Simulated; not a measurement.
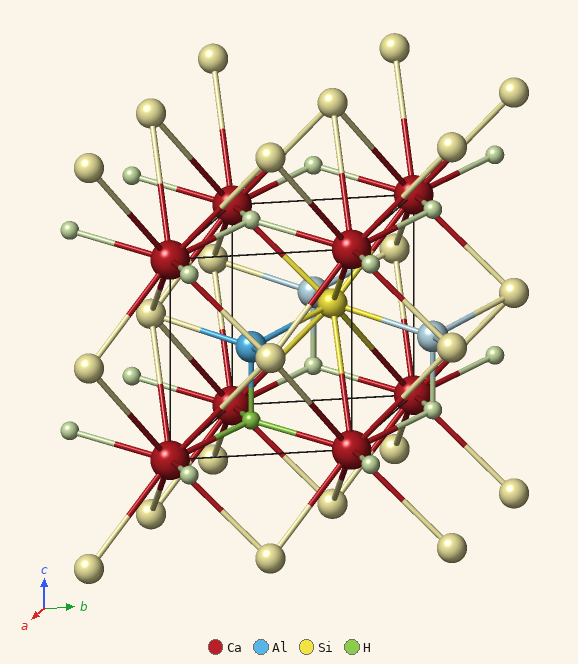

Ball-and-stick representation of a periodic structure, projected slightly off an axis. One conventional unit cell is framed, with atoms on its boundary repeated. Bonded atoms from the next cells complete the picture, in fainter colours.

CaAlSiH, space group P3m1 (No. 156), a = 4.128 Å, b = 4.128 Å, c = 4.724 Å, α = 90.00°, β = 90.00°, γ = 120.00°. Starting structure: a structure listed in the Materials Project. Earlier steps of the study may have refined or changed the cell and positions. The program was used for an electronic-structure calculation on it.

This one geometry was computed with an electronic-structure code (DFT, plane waves, PAW) at six levels of theory: PBE0, dielectric-dependent PBE0 (fraction 1/eps_inf of PBE), LC-wPBE, PBE, r2SCAN and LDA. It was relaxed beforehand with r2SCAN.

### Which level gives the highest pressure at this volume, and what does that say about its equilibrium volume?

Highest: dielectric-dependent PBE0 (fraction 1/eps_inf of PBE) (0.3 GPa) and PBE (0.5 GPa), which points to the largest equilibrium volume. Lowest, with the smallest volume: LDA (-3.1 GPa). Levels within 0.5 GPa of each other can't be told apart.

### How does the band gap change with the level of theory?

LDA: a gap of 0.26 eV, indirect; PBE: a gap of 0.41 eV, indirect; r2SCAN: a gap of 0.63 eV, indirect; dielectric-dependent PBE0 (fraction 1/eps_inf of PBE): a gap of 0.69 eV, indirect; PBE0: a gap of 1.50 eV, indirect; LC-wPBE: a gap of 4.79 eV, indirect.

### Collect the results in a table.

| level | cutoff (eV) | k-mesh of the run's cell | gap (eV) | pressure (GPa) |
| --- | --- | --- | --- | --- |
| PBE0 | 420 | 6×6×4 | 1.50 | -0.1 |
| dielectric-dependent PBE0 (fraction 1/eps_inf of PBE) | 420 | 6×6×4 | 0.69 | 0.3 |
| LC-wPBE | 420 | 6×6×4 | 4.79 | -1.1 |
| PBE | 420 | 12×12×6 | 0.41 | 0.5 |
| r2SCAN | 500 | 12×12×6 | 0.63 | 0.0 |
| LDA | 420 | 12×12×6 | 0.26 | -3.1 |

Gaps are taken on the k-mesh, the band path or extra points of each run.

Cost: 6 timed runs behind this (inputs of 4 atoms) took 11 s to 3 min of wall time each (median 63 s), on 2 threads of Arm Neoverse N1. Among them: LDA single point, 11 s; PBE band structure, 13 s; r2SCAN single point, 29 s; LC-wPBE single point, 97 s; PBE0 single point, 1.9 min. Launch command: `dft run input.yaml --threads 2 --pin off --max-ram 2211MiB --backend cpu --events-out ev --progress --plain --runs-dir out`. Each time covers all that its run computed. The hosts were shared, so the times are rough. The program was a development build.
